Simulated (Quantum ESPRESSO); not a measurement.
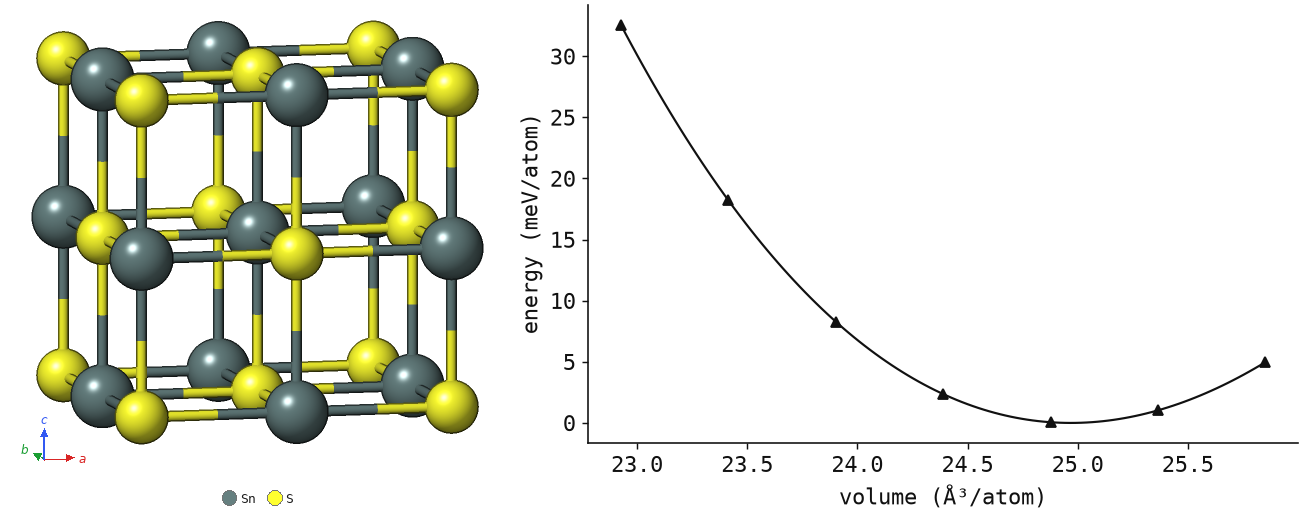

Caption: Energy against volume for SnS, space group Fm-3m (No. 225). The conventional cell is drawn beside the plot.

A third-order Birch–Murnaghan fit gives V0 = 24.97 Å³/atom, B0 = 54.1 GPa and B′ = 4.1. The energy is 32.59 meV/atom at volume 22.93 Å³/atom and 4.98 meV/atom at 25.85 Å³/atom; the lowest computed point is at volume 24.88 Å³/atom (0.06 meV/atom), in a single well.

Calculation (Quantum ESPRESSO 7.5): plane-wave DFT, no spin polarisation; energies at scaled volumes of the given cell, shape and fractions fixed, counted from the fit's minimum, third-order Birch-Murnaghan fit. Level: PBE.

- k mesh: 8×8×8
- occupations: Fermi–Dirac
- smearing width: 0.05 eV
- potentials: SSSP 1.3 efficiency PBE
- wave cutoff: 816.3 eV
- density cutoff: 6531 eV

Structure:
```
Sn S
1.0
     0.00000    2.90000    2.90000
     2.90000    0.00000    2.90000
     2.90000    2.90000    0.00000
Sn S
1 1
Direct
  0.50000 0.50000 0.50000
  0.00000 0.00000 0.00000
```

A run of the PBE equation of state behind this (2 atoms in its input) took 3.3 min (wall time) on one thread of Intel Xeon Platinum 8488C (Sapphire Rapids). Launch command: `OMP_NUM_THREADS=1 pw.x -in pw.in > pw.out`. The host was shared, so the time is rough.
